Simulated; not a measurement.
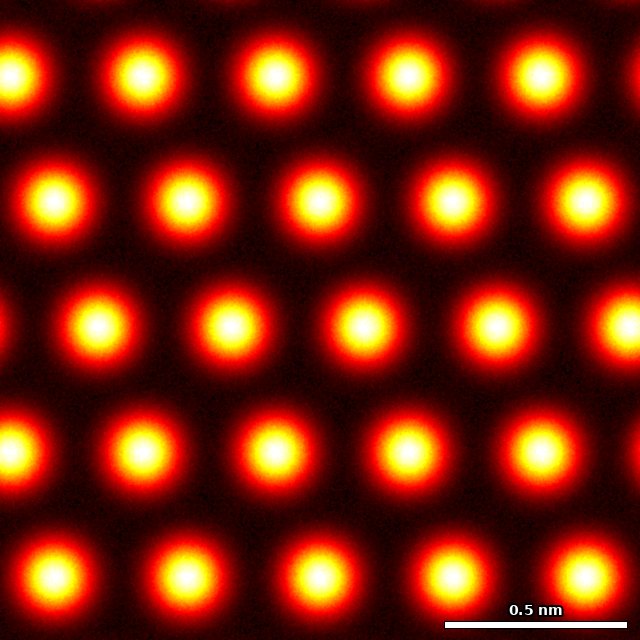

Z-contrast image of a crystal. Simulation: incoherent imaging, intensity Z^1.7 per atom, probe width 1.30 Å, thin sample. The display is stretched by a gamma of 0.65; percentages refer to the linear signal. Shot noise was added.

Question: Give the net of the columns and its spacings.

Answer: The pattern repeats on a centred rectangular net of 4.2 × 6.0 Å.

Question: What is the plane group of the image?

Answer: c2mm: perpendicular mirror lines on a centred net, with further twofold points between them.

The crystal is RbH (Fm-3m, No. 225) seen along [110]. Model: the geometry relaxed with the program, DFT, PAW plane waves, r2scan.

Timing: the run behind this (2 atoms in its input) took 7.9 s of wall time on 2 threads of Arm Neoverse V2. The host was shared, so the time is rough. The program was a development build.
